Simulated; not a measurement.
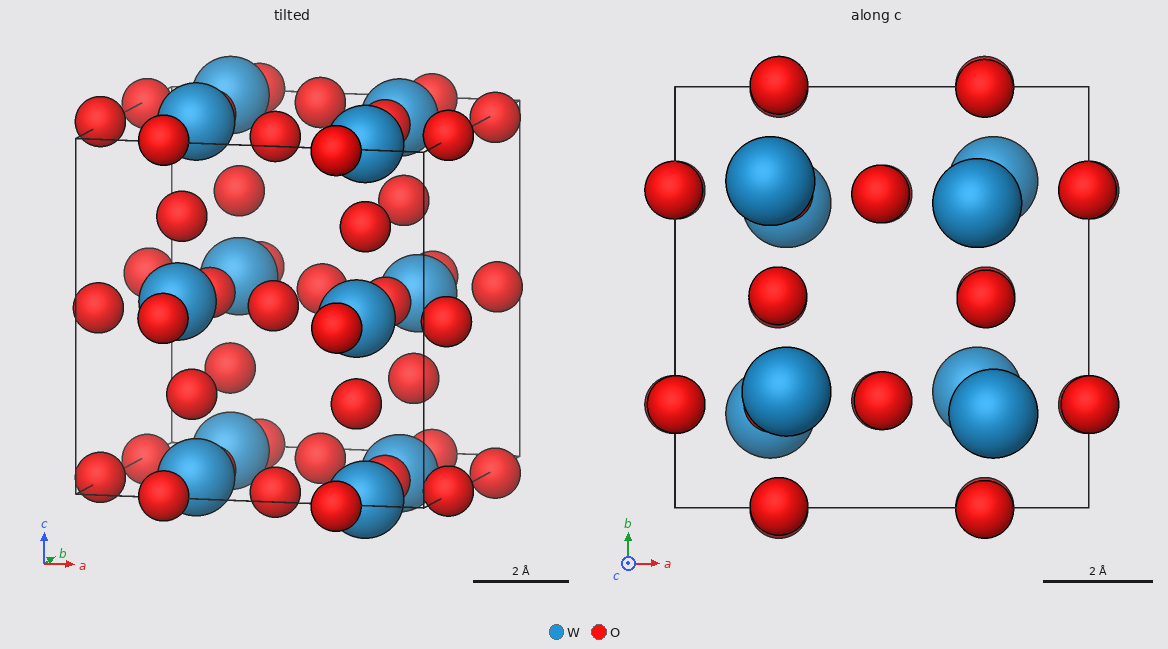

A spheres-only rendering, viewed slightly off an axis and along the c axis. Atoms at the boundary of the conventional unit cell (the box) are drawn once for each face, edge or corner they touch.

WO$_{3}$, space group Pbcn (No. 60), a = 7.66 Å, b = 7.80 Å, c = 7.64 Å, α = 90.00°, β = 90.00°, γ = 90.00°.

Theory: DFT PBE, scalar-relativistic, plane waves, PAW. Numerical settings: a 420 eV plane-wave basis, k-points on a 4×4×4 grid, Gaussian smearing of 0.02 eV, no spin polarisation.

Is the electronic structure metallic or gapped?

Answer. A semiconductor at this level, with a gap of 1.44 eV on the k-mesh (the true edges may lie between mesh points, so the gap can be somewhat smaller).

Starting structure: a structure listed in the Materials Project. It was relaxed with the program, DFT PBE, scalar-relativistic, plane waves, PAW.

Cost: the PBE cell relaxation behind this (32 atoms in its input) took 20 min of wall time on one thread of Intel Xeon Platinum 8375C (Ice Lake), with a peak memory of 1.6 GiB. The host was shared with other jobs. The program was a development build.
